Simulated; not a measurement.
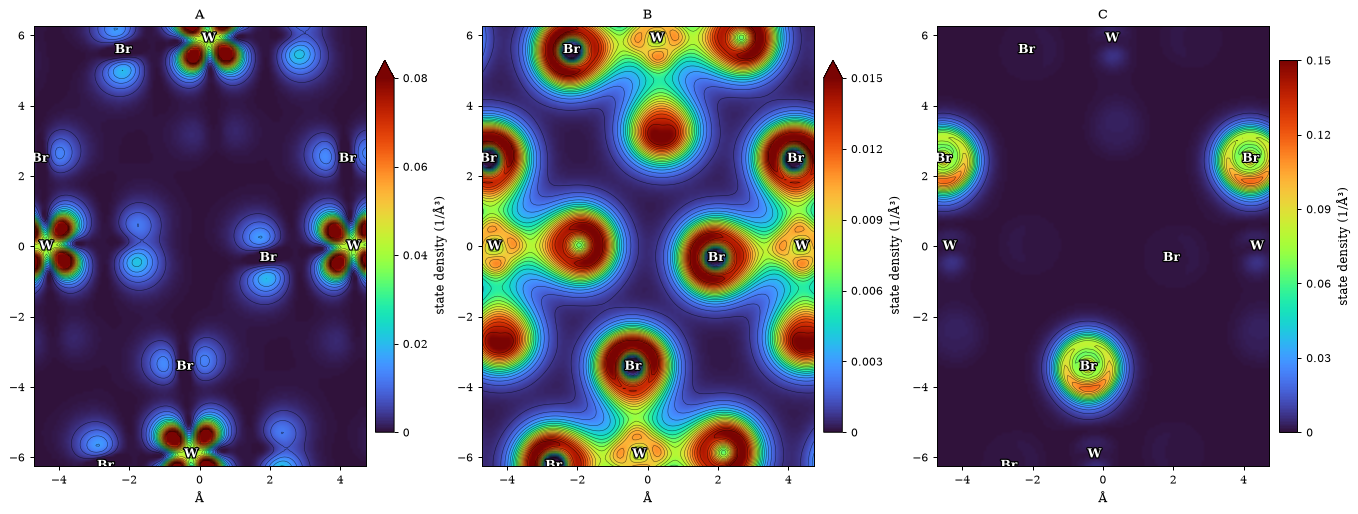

WBr4: densities of the states in three energy windows, on the (11̄0) plane of the conventional cell.

Space group C2/m; not relaxed (largest force 0.5 eV/Å); spin-polarised. Spin-orbit coupling, left out here, splits and shifts the levels of such heavy elements, by tenths of an eV up to several eV. The cell comes from a database of computed structures, not from a measurement.

The calculation used an electronic-structure code, DFT PBE, scalar-relativistic, plane waves, PAW.

In a PAW calculation such maps are meaningful between the atoms, not at the nuclei.

```cif
data_structure
_symmetry_space_group_name_H-M 'P 1'
_symmetry_Int_Tables_number 1
_cell_length_a 12.6383
_cell_length_b 6.9266
_cell_length_c 8.7417
_cell_angle_alpha 90.000
_cell_angle_beta 130.673
_cell_angle_gamma 90.000
_cell_volume 580.40
loop_
_atom_site_label
_atom_site_type_symbol
_atom_site_fract_x
_atom_site_fract_y
_atom_site_fract_z
_atom_site_occupancy
W1 W 0.00000 0.70694 0.00000 1
W2 W 0.50000 0.20694 0.00000 1
W3 W 0.50000 0.79306 0.00000 1
W4 W 0.00000 0.29306 0.00000 1
Br1 Br 0.97648 0.74240 0.69916 1
Br2 Br 0.47648 0.24240 0.69916 1
Br3 Br 0.02352 0.74240 0.30084 1
Br4 Br 0.52352 0.24240 0.30084 1
Br5 Br 0.52352 0.75760 0.30084 1
Br6 Br 0.02352 0.25760 0.30084 1
Br7 Br 0.47648 0.75760 0.69916 1
Br8 Br 0.97648 0.25760 0.69916 1
Br9 Br 0.78704 0.50000 0.82020 1
Br10 Br 0.28704 0.00000 0.82020 1
Br11 Br 0.21296 0.50000 0.17980 1
Br12 Br 0.71296 0.00000 0.17980 1
Br13 Br 0.68042 0.50000 0.15252 1
Br14 Br 0.18042 0.00000 0.15252 1
Br15 Br 0.31958 0.50000 0.84748 1
Br16 Br 0.81958 0.00000 0.84748 1
```

Q: The windows, about the Fermi level, are −16.69 to −16.27 eV, −6.8 to −0.9 eV and −0.25 to +0.25 eV. Which panel shows which?

A: Panel A: −0.25 to +0.25 eV, the states at the Fermi level, mainly W 5d (65 %) and Br 4p (35 %).
Panel B: −6.8 to −0.9 eV, a separate group of bands, mainly Br 4p (80 %) and W 5d (15 %).
Panel C: −16.69 to −16.27 eV, a separate group of bands (semicore or deep states), mainly Br 4s (85 %).
The characters are Löwdin shares on a minimal set of atomic orbitals.

Of two timed runs behind this (inputs of 10 atoms), the shorter took 58 s of wall time and the longer 4.2 min, on 2 threads of Arm Neoverse V2. Launch command: `dft run input.yaml --threads 2 --pin off --max-ram 4096MiB --backend cpu --events-out ev --progress --plain --runs-dir out`. The hosts were shared, so the times are rough. The program was a development build.
